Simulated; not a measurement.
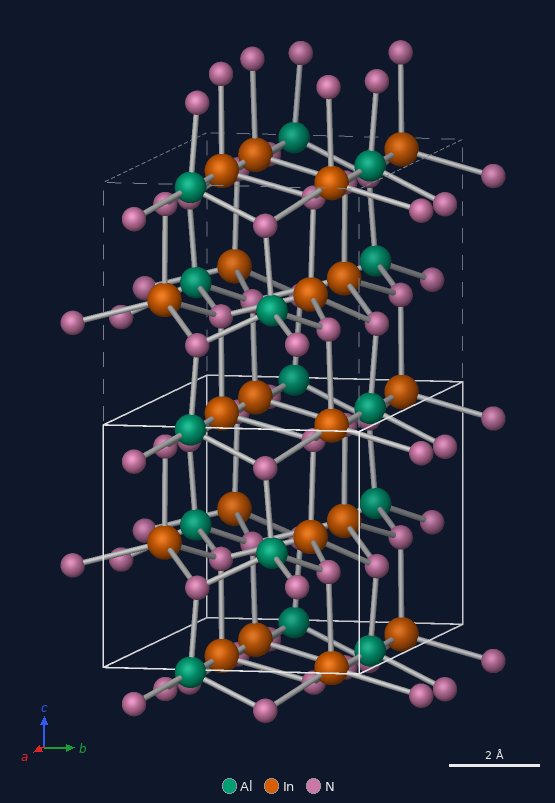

Drawn in the ball-and-stick manner and seen slightly off an axis. Solid lines give the conventional unit cell, repeated here 1×1×2 times. Some neighbours outside the box are added.

AlIn$_{2}$N$_{3}$, space group Cmc2_1 (No. 36), a = 10.21 Å, b = 5.88 Å, c = 5.46 Å, α = 90.00°, β = 90.00°, γ = 90.00°.

Results below were computed with DFT PBEsol, scalar-relativistic, plane waves, PAW; the settings were plane-wave cutoff 420 eV, k-points about 0.21 Å⁻¹ apart, Gaussian smearing of 0.02 eV, no spin polarisation.

Is the electronic structure metallic or gapped?

A semiconductor at this level, with a gap of 0.93 eV on the k-mesh (the true edges may lie between mesh points, so the gap can be somewhat smaller).

The model was built from a structure listed in the Materials Project. It was relaxed with the program, DFT PBEsol, scalar-relativistic, plane waves, PAW under a constraint or pressure on the cell, so some stress remains.

Run time: the run behind this (12 atoms in its input) took 93 s on 2 threads of Arm Neoverse V2, with a peak memory of 0.65 GiB. The host was shared with other jobs. The program was a development build.
